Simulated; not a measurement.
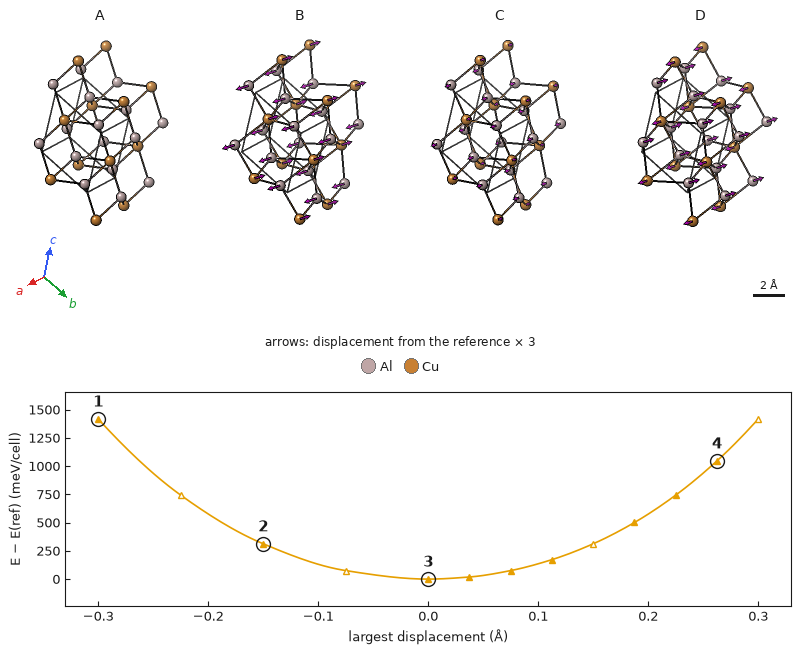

Energy scan for a crystal of Al2Cu (Fm-3m), in which a normal mode at the zone centre (one arbitrary combination within a set of 3 degenerate modes) is frozen in with the cell fixed, the amplitude being the largest displacement of an atom. The frames are shuffled; the numbered points of the plot belong to them. Hollow markers are points alike by symmetry, not computed again. The picture is a ball-and-stick view of the cell of the calculation, repeated 2 × 2 × 2 with one cell outlined, seen slightly off an axis. Purple arrows: displacements from the reference.

These are results of an electronic-structure code, DFT r2SCAN, scalar-relativistic, plane waves, PAW, not measurements. Set-up: plane-wave cutoff 500 eV; k-point mesh 16 × 16 × 16; occupations gaussian; smearing width 0.15 eV; no spin polarisation. Energies (free energies at the smearing named) are counted from the relaxed crystal.

**Which frame belongs to which numbered point?**

Point 1 is frame B (the amplitude −0.30 Å, 1418 meV/cell); 2 is frame C (the amplitude −0.15 Å, 313 meV/cell); 3 is frame A (the amplitude 0.00 Å, 0 meV/cell); 4 is frame D (the amplitude 0.2625 Å, 1047 meV/cell). The harmonic wavenumber of the mode is 269 cm⁻¹, a stable vibration. Of the computed points the lowest is at the amplitude 0.00 Å, 0 meV/cell. At the ends of the scan the energy is 1418 meV/cell (−0.30 Å) and 1418 meV/cell (0.30 Å). The well is symmetric. At the highest point the shortest interatomic distance is 2.06 Å, against 2.48 Å in the reference.

Wall times, where recorded: r2SCAN single point (9 runs, 3 atoms), 30 to 55 s each on 1 to 2 threads; r2SCAN phonon run, 2.8 min on 2 threads. They ran on Intel Xeon Platinum 8375C (Ice Lake) or Intel Xeon at 2.7 GHz. Launch command of the longest: `dft run input.yaml --threads 2 --pin off --max-ram 5120MiB --backend cpu --events-out ev --progress --plain --runs-dir out`. The times give a sense of scale, and aren't a controlled comparison. The hosts were shared with other jobs. The program was a development build.
